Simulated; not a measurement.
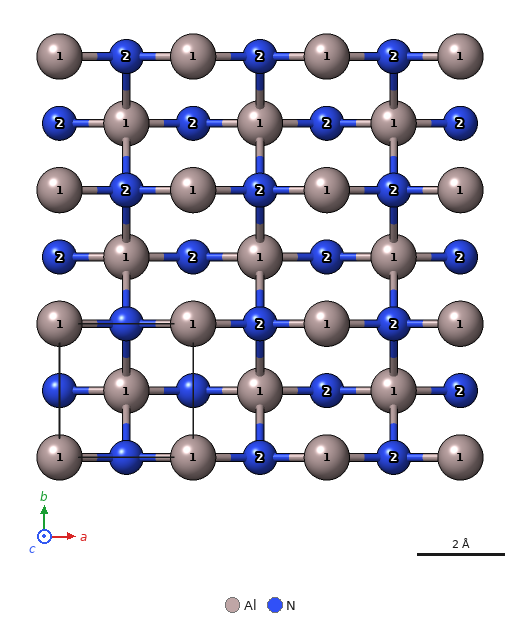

*The structure (ball-and-stick view of the cell 2 times as large as that of the calculation, set on its symmetry axes, repeated 3 × 3 × 1, along the c axis; atoms are numbered from 1 in the order of the input).*

Near neighbours in the crystal (not all of them lie inside the picture): Al has 4 N at 1.74 to 2.08 Å; N has 4 Al at 1.74 to 2.08 Å.

**Single-point calculation, with input and output: AlN**

AlN (Imm2, 2 atoms in the cell), computed with DFT, LDA, plane waves, PAW, no spin polarisation.

The structure derives from a Materials Project entry. Some settings of this run were made unusual or wrong on purpose. Figures and captions count atoms from 1; the log counts them from 0 in places.

### Input file
```yaml
crystal:
  lattice:
    - [0.0, 2.1839935596, 2.1839935596]
    - [2.1839935596, 0.0, 2.1839935596]
    - [2.1839935596, 2.1839935596, 0.0]
  atoms:
    - { symbol: Al, position: [0.0686815212, -0.0686815212, -0.0686815212] }
    - { symbol: "N", position: [0.75, 0.75, 0.75] }
basis:
  ecutwfc: 420
kpoints:
  mp_grid: { grid: [10, 9, 11] }
hamiltonian:
  xc: lda
scf:
  occupations: { method: gaussian, width: 0.05 }
  max_iter: 80
output:
  forces: true
  eigenvalues: true
  stress: true
```

Machine: 1 thread of Arm Neoverse V2, 112 GiB of memory available, shared host.

Launch command:
```bash
dft run input.yaml --threads 1 --pin off --max-ram 2560MiB --backend cpu --events-out ev --progress --plain --runs-dir out
```

### What the program printed
```
Warning: crystal.symmetry: narrowed to the stabiliser of the k-point mesh — unitary ops 4 → 1; excluded 3 operations that carry a point of the 10×9×11 mesh (shift [0, 0, 0]) off the mesh (the run samples exactly the mesh kpoints.mp_grid names, as under crystal.symmetry.detect: false, and its converged state has the mesh's symmetry, not the crystal's; ε∞, the Born charges and the force constants of a linear response (`dielectric:` by the response, `phonons.method: dfpt`) are averaged over those of the crystal's operations that the state keeps within a tolerance, where `mesh_tensors`, `unaveraged_element` or `gamma_mean_max_change_ev_ang2` stands beside them; a row that `dielectric.field_direction` solves alone is averaged likewise, with nothing beside; a Γ-centred mesh of equal divisions is mapped onto itself by every operation and keeps the whole group, as does a half-shifted one under kpoints.further_shifts: images)
Engine: dft, aarch64-unknown-linux-gnu
Pseudopotentials: kind: paw
Pseudopotential: Al, paw, valence charge 3, recommended cutoff 420 eV (normal), Al.paw
Pseudopotential: N, paw, valence charge 5, recommended cutoff 420 eV (normal), N.paw
Functional definition: SPW92
  exchange = slater_x
  correlation = pw_c
Crystal: 2 atoms, lattice volume = 20.835 Å³
Basis set: ecut = 420 eV, 411 PW (Γ)
Bands: 8, of which v1, the nominal top of the filled ones, is band 4 counted from 1 (3 counted from 0)
Symmetry: 1 space group operations
k-points: 496 of 990 (time reversal used)
Non-local potential: Al, projectors of the file, l = 0: 2, l = 1: 2, l = 2: 1
Non-local potential: N, projectors of the file, l = 0: 2, l = 1: 2, l = 2: 1
PAW form: soft (Blöchl's): semilocal exchange-correlation on the pseudo side does not see the compensation charge
PAW frozen core: Al, regenerated for the run's functional, and the local potential with it (the file was generated under x = pbe(κ = 0.804, μ = 0.2195149727645171), c = pbe(β = 0.06672455060314922))
PAW frozen core: N, regenerated for the run's functional, and the local potential with it (the file was generated under x = pbe(κ = 0.804, μ = 0.2195149727645171), c = pbe(β = 0.06672455060314922))
PAW one-centre angular grid: Al, 110 points (default); XC on 64 Gauss nodes
PAW one-centre angular grid: N, 110 points (default); XC on 64 Gauss nodes
Initial density: superposition of atomic densities (neutral atoms: chi_scale 0, normalization atom), corrected by the library's trained network
Initial wavefunctions: pseudopotential atomic-orbital guess
Functional: x = slater, c = lda
SCF iter   1: F=—  HF=-889.202565 eV  |F-HF|=—  |Δ(HF+E_count)|=         —  Δρ=8.62e-3  dr2=1.76e-2  ethr=1.77e-3  ⟨swp⟩=5.2  Hψ=29898  notcnv=0
preconditioner: auto → none  [insulator: Δε(μ)=2.510 eV  Ē_g=15.010 eV  σ=0.050 eV  W_gap=1.00  n_scr=0 (ndim 8)  ℏωp=23.0 eV  f_vac=0.000  D(μ)=0.00/eV (n_scr^D=0)  ε∞_Penn≈3.3]
SCF iter   2: F=—  HF=-889.197982 eV  |F-HF|=—  |Δ(HF+E_count)|=   4.58e-3  Δρ=4.80e-3  dr2=2.74e-3  ethr=2.20e-4  ⟨swp⟩=2.4  Hψ=10466  notcnv=0
SCF iter   3: F=—  HF=-889.197108 eV  |F-HF|=—  |Δ(HF+E_count)|=   8.74e-4  Δρ=1.48e-3  dr2=1.94e-4  ethr=3.42e-5  ⟨swp⟩=2.6  Hψ=6340  notcnv=0
SCF iter   4: F=—  HF=-889.197019 eV  |F-HF|=—  |Δ(HF+E_count)|=   8.91e-5  Δρ=1.34e-4  dr2=1.48e-6  ethr=2.43e-6  ⟨swp⟩=2.0  Hψ=5742  notcnv=0
SCF iter   5: F=—  HF=-889.197019 eV  |F-HF|=—  |Δ(HF+E_count)|=   4.07e-7  Δρ=7.82e-6  dr2=5.91e-9  ethr=1.84e-8  ⟨swp⟩=2.0  Hψ=5392  notcnv=0
SCF iter   6: F=-889.197019 eV  HF=-889.197019 eV  |F-HF|=3.84e-11  |Δ(HF+E_count)|=   4.26e-9  Δρ=1.13e-6  dr2=9.99e-11  ethr=7.39e-11  ⟨swp⟩=2.0  Hψ=12011  notcnv=0
SCF 1 converged in 6 iterations: F = -889.197019 eV  dr2 = 9.99e-11
  greatest PAW one-centre occupation: 0.787 electrons in one spin orbital (limit 2), on the N atom at site 1 (counted from 0), in its partial waves of l = 0
```

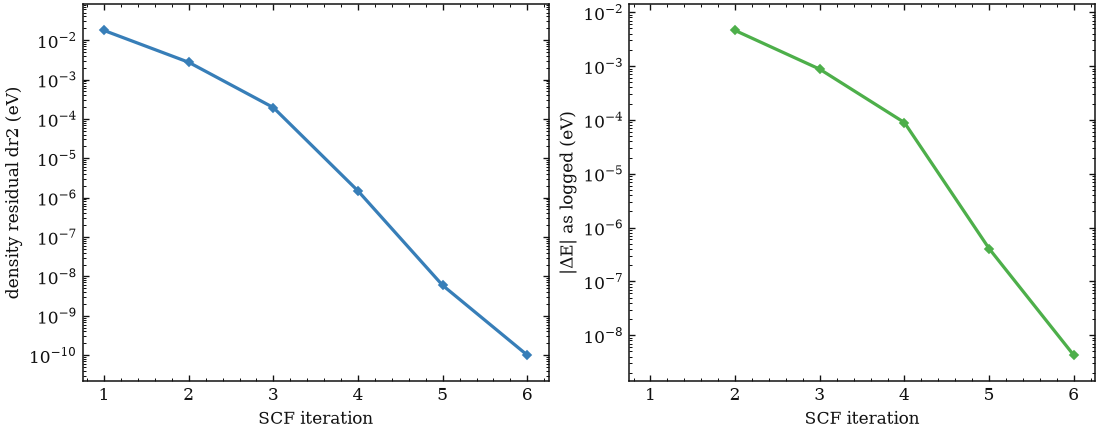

*Convergence of the self-consistent field: density residual dr2 and size of the energy change against the SCF iteration.*

The residual falls at every step.

```
SCF converged after 6 iterations
Free energy (F): -889.197019 eV
Harris-Foulkes:  -889.197019 eV  (|F-HF|=3.84e-11)
Internal energy: -889.197019 eV  (E = F + TS)
E sigma→0 (E₀):  -889.197019 eV
Fermi energy:    8.638160 eV
--- Per-component energies (eV) ---
  E_band       = 13.183791
  E_kinetic    = 159.793201
  E_local      = -227.040984  (includes V_loc(G=0)·N_el)
  E_nonlocal   = 58.275157
  E_hartree    = 77.395657
  E_xc         = -100.680206
  E_vxc        = -107.655736  (∫ρ·V_xc dr)
  E_paw        = -562.318533  (= ΣΔE_a)
  E_vpaw       = -24.979240  (= ΣTr[D̂ρ^β])
  E_aug_tail   = 0.000089  (compensation charges beyond the density's cutoff)
  E_ewald      = -294.757161
  E_core_change = 0.135761  (= ΣΔE_core)
  E_smearing   = -0.000000  (= −TS)
  E_closure    = 0.000000  (closes the sum)
  Σ components = -889.197019   (vs F -889.197019, Δ=0.00e0)
--- Forces (eV/Å), atoms counted from 1 ---
  atom   1  Al     3.87966523    -0.00004168    -0.00000356
  atom   2  N     -3.87966859     0.00004192     0.00000355
  max |Σ_I F_I| component: 3.36e-6 eV/Å
--- Stress (GPa, compression-positive) ---
       -4.213916       0.000516       0.000447
        0.000516      12.515607      21.780646
        0.000447      21.780646      12.517781
  P = ⅓ Tr σ = 6.9398 GPa (69.398 kbar)
--- Band table (eV; the first three rows and the last of 496) ---
  k-point 0: bands = ["-8.1679", "5.8300", "6.7327", "7.3164", "10.6871", "18.9674", "19.0994", "19.1435"]
  k-point 1: bands = ["-8.0468", "5.7923", "6.2203", "7.0289", "11.3173", "18.3751", "19.2192", "19.3943"]
  k-point 2: bands = ["-7.6987", "4.8054", "5.6946", "6.8440", "12.3963", "17.6451", "19.0809", "19.2810"]
  k-point 495: bands = ["-5.4222", "1.7773", "4.6267", "4.8867", "10.3733", "14.9905", "19.6302", "21.5626"]
```

### Outcome

```json
{"quantity": "outcome", "value": "converged"}
{"quantity": "space group (tolerance 0.01 Å)", "value": "Imm2 (44)"}
{"quantity": "electrons treated", "value": "8"}
{"quantity": "free energy", "value": "−889.1970 eV"}
{"quantity": "Fermi energy", "value": "8.638 eV"}
{"quantity": "gap on the k-point mesh", "value": "2.64 eV"}
{"quantity": "pressure", "value": "6.94 GPa"}
{"quantity": "largest force (length of the vector)", "value": "3.880 eV/Å"}
{"quantity": "wall time", "value": "7.2 s"}
{"quantity": "peak memory", "value": "0.38 GiB"}
```

This input holds a deliberate fault: a mesh that breaks the symmetry (`kpoints.mp_grid.grid`). It hardly changed the energy here: the run converged to that of the sound run within 1 meV per atom. The program warns: the k-point mesh lowers the symmetry that the run can use.
